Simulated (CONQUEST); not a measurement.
# Single-point calculation at one volume of an equation of state, with input and output: SiC

- system: SiC (P6₃mc, 8 atoms in the cell)
- method: Kohn-Sham DFT of a periodic cell, PBE, PseudoDojo NC PBE, no spin polarisation (CONQUEST 1.3)

The structure derives from an entry of the Crystallography Open Database. It belongs to a series of runs on one base structure; here: volume scaled by 1.0.

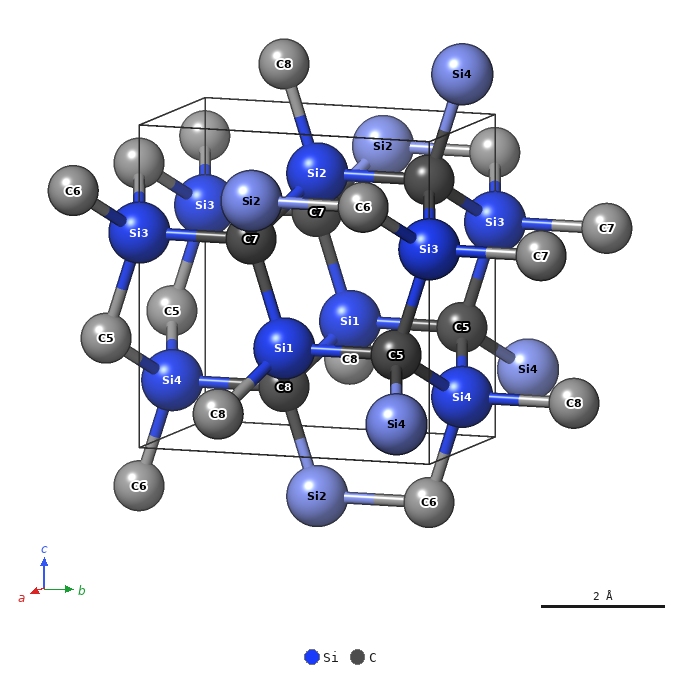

The structure (ball-and-stick view of the cell of the calculation, seen slightly off an axis; neighbours outside the cell are drawn fainter; atoms are numbered from 1 in the order of the input). Near neighbours in the crystal (not all of them lie inside the picture): Si has 4 C at 1.87 to 1.94 Å; C has 4 Si at 1.87 to 1.94 Å.

Summary

```tsv
quantity	value
outcome	converged
space group (tolerance 0.01 Å)	P6₃mc (186)
electrons treated	32
free energy	−1111.9207 eV
Fermi energy	−4.606 eV
gap on the k-point mesh	2.83 eV
pressure	20.57 GPa
largest force (length of the vector)	0.985 eV/Å
hardware	1 thread of Intel Xeon (Granite Rapids), 64 GiB of memory available, shared host
wall time	27 s
peak memory	0.61 GiB
```

Notes

Points of doubt noted for this run: small atomic basis. The cell is under a pressure of 21 GPa at this level, so it is not at its equilibrium volume.

The input
```
IO.Title SiC
IO.Coordinates coords.dat
IO.FractionalAtomicCoords T
IO.Iprint 2
IO.Iprint_init 1
General.NumberOfSpecies 2
General.PseudopotentialType hamann
AtomMove.TypeOfRun static
AtomMove.FullStress T
Grid.PointsAlongX 32
Grid.PointsAlongY 48
Grid.PointsAlongZ 60
DM.SolutionMethod diagon
Diag.MPMesh T
Diag.GammaCentred T
Diag.MPMeshX 9
Diag.MPMeshY 5
Diag.MPMeshZ 5
Diag.kT 0.00183747
minE.SCTolerance 1e-6
SC.MaxIters 100
IO.AtomChargeOutput T
%block ChemicalSpeciesLabel
1 28.090 Si
2 12.010 C
%endblock
```

Command:
```bash
Conquest
```

Log
```
Simulation cell dimensions:     5.8128 a0 x     9.5393 a0 x    10.0681 a0

      Atomic coordinates (a0)
         Atom         X         Y         Z  Species
            1    0.0000    4.7697    3.3560        1
            2    2.9064    4.7697    8.3901        1
            3    0.0000    0.0000    6.7120        1
            4    2.9064    0.0000    1.6780        1
            5    0.0000    8.4423    3.3560        2
            6    2.9064    8.4423    8.3901        2
            7    0.0000    3.6726    6.7120        2
            8    2.9064    3.6726    1.6780        2

         Monkhorst-Pack mesh:   9 x   5 x   5 gamma-centred
        This calculation includes non-local pseudopotentials,
         with a maximum core radius of      7.12043063

    Job title: SiC
    Job to be run: static calculation

    Ground state search:
      Support functions represented with PAO basis
      1:1 PAO to SF mapping
      Non-spin-polarised electrons
      Solving for the K matrix using diagonalisation
      Using Fermi-Dirac smearing

    Integration grid size:     32 x   48 x   60

    Integration grid spacing:  0.182 a0 x 0.199 a0 x 0.168 a0

    Number of species:  2
    --------------------------------------------------------
    |   #  mass (au)  Charge (e)  SF Rad (a0)  NSF  Label  |
    --------------------------------------------------------
    |   1     28.090       4.000        7.353    8  Si     |
    |   2     12.010       4.000        6.558    8  C      |
    --------------------------------------------------------
          SCF tolerance:                 0.00000100
          SCF iterations:               100

    The functional used will be GGA PBE96

           radial cut-off to be used is taken to be max PAO cut-off radius for this species:    7.120431

           greatest ang. mom. for making density from PAOs:  1

           radial cut-off to be used is taken to be max PAO cut-off radius for this species:    6.247137

           greatest ang. mom. for making density from PAOs:  1
    Minimum blocs/proc is     1440. Maximum blocs/proc is     1440
    set_atom_dens: In set_atomic_density, electrons :      32.000000000000
 matrix_size & matrix_size_padH =           64          64

    Screened ion int: energy:     -25.354477635877 Ha

    new_SC_potl: Starting.  Tolerance:  0.10000E-05

    PulayMixSC: Starting Pulay mixing, A_up =  0.500 A_dn =  0.500
    PulayMixSC: Spin non-polarised calculation.
          Harris-Foulkes Energy            :       -41.122503945854234 Ha
          (TS=0 as O(N) or entropic contribution is negligible)
          DFT Total Energy                 :       -40.503837040484107 Ha
          Total number of electrons        :        31.999999999999911
    PulayMixSC: Pulay iteration     1 residual:              0.11490E-01
          Harris-Foulkes Energy            :       -40.872307398226944 Ha
          (TS=0 as O(N) or entropic contribution is negligible)
          DFT Total Energy                 :       -40.848394500245007 Ha
          Total number of electrons        :        32.000013056962317
    PulayMixSC: Pulay iteration     2 residual:              0.32583E-02
          Harris-Foulkes Energy            :       -40.862215445110465 Ha
          (TS=0 as O(N) or entropic contribution is negligible)
          DFT Total Energy                 :       -40.862292817350919 Ha
          Total number of electrons        :        32.000015396839153
    PulayMixSC: Pulay iteration     3 residual:              0.10702E-02
          Harris-Foulkes Energy            :       -40.862335844312241 Ha
          (TS=0 as O(N) or entropic contribution is negligible)
          DFT Total Energy                 :       -40.862329145457196 Ha
          Total number of electrons        :        32.000020303429210
    PulayMixSC: Pulay iteration     4 residual:              0.46138E-04
          Harris-Foulkes Energy            :       -40.862332538456968 Ha
          (TS=0 as O(N) or entropic contribution is negligible)
          DFT Total Energy                 :       -40.862332349362433 Ha
          Total number of electrons        :        32.000020292760397
    PulayMixSC: Pulay iteration     5 residual:              0.12781E-04
          Harris-Foulkes Energy            :       -40.862332483409347 Ha
          (TS=0 as O(N) or entropic contribution is negligible)
          DFT Total Energy                 :       -40.862332481607567 Ha
          Total number of electrons        :        32.000020350685709
    PulayMixSC: Pulay iteration     6 residual:              0.90240E-06
    PulayMixSC: Reached SCF tolerance of  0.90240E-06 after      6 iterations
      | Number of electrons      =        32.000020
      |* band energy as 2Tr[K.H] =       -15.204386960598551 Ha
      |  screened ion-ion energy =       -25.354477635876560 Ha
      |  Ha correction           =        -1.512548984009126 Ha
      |  XC correction           =         1.209053172564713 Ha
      |* Harris-Foulkes energy   =       -40.862332483409347 Ha
      |* DFT total energy        =       -40.862332481607567 Ha
      |  estimated accuracy      =        -0.000000001801780 Ha

    force: Forces on atoms (Ha/a0)
    force:  Atom   X              Y              Z
    force:     1   0.0000000000   0.0189688362  -0.0000422726
    force:     2   0.0000000000   0.0189688362  -0.0000422726
    force:     3  -0.0000000000   0.0189688362   0.0000422726
    force:     4   0.0000000000   0.0189688362   0.0000422726
    force:     5  -0.0000000000  -0.0191464210  -0.0000248902
    force:     6  -0.0000000000  -0.0191464210  -0.0000248902
    force:     7   0.0000000000  -0.0191464210   0.0000248902
    force:     8  -0.0000000000  -0.0191464210   0.0000248902

    force: Maximum force :        0.01914642(Ha/a0) on atom         7 in y direction
    force: Force Residual:        0.01905787 Ha/a0
    force: Total stress:        -22.76651371     0.00000000     0.00000000 GPa
                             0.00000000   -15.55023506    -0.00000000
                             0.00000000    -0.00000000   -23.38799332
    force: Average pressure:     20.56824737 GPa

    force: Finished force
    get_E_and_F: Change in energy during last step of electronic optimisation:  0.55048E-07

    BIBLIOGRAPHY: Please consider citing the following references in the conquest.bib file

    CONQUEST:         Bowler2002pt, Miyazaki2004, Nakata2020
    Basis:            Bowler2019
    DM:               Bowler:2006xr
    Pseudopotentials: Hamann2013, Bowler2019
    XC functional:    Perdew1996
```

File coords.dat
```
    5.8127975593     0.0000000000     0.0000000000
    0.0000000000     9.5393374771     0.0000000000
    0.0000000000     0.0000000000    10.0680607067
8
  0.0000000000   0.5000000000   0.3333333330 1 T T T
  0.5000000000   0.5000000000   0.8333333330 1 T T T
  0.0000000000   0.0000000000   0.6666666670 1 T T T
  0.5000000000   0.0000000000   0.1666666670 1 T T T
  0.0000000000   0.8850000000   0.3333333330 2 T T T
  0.5000000000   0.8850000000   0.8333333330 2 T T T
  0.0000000000   0.3850000000   0.6666666670 2 T T T
  0.5000000000   0.3850000000   0.1666666670 2 T T T
```

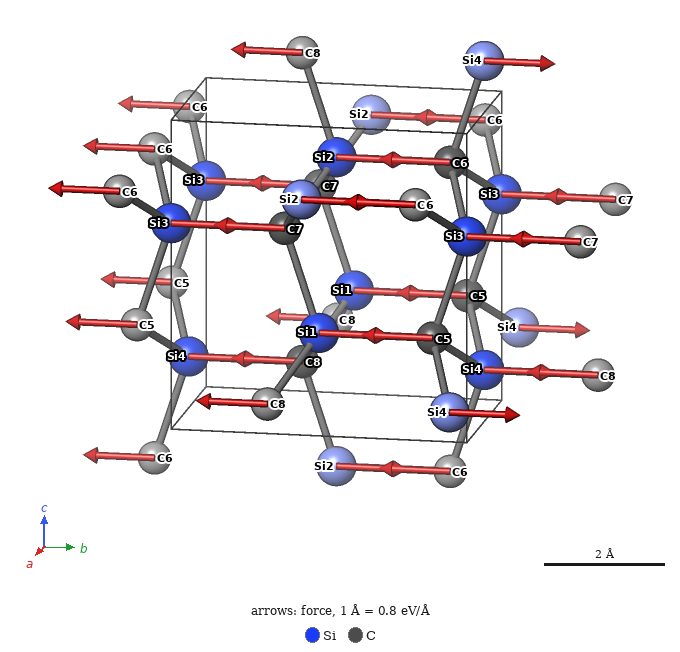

Forces on the atoms as red arrows (ball-and-stick view of the cell of the calculation, seen slightly off an axis; neighbours outside the cell are drawn fainter; atoms are numbered from 1 in the order of the input). The largest act on all 4 C atoms (0.98 eV/Å); all 4 Si atoms (0.98 eV/Å). The geometry is not a stationary point of this energy.
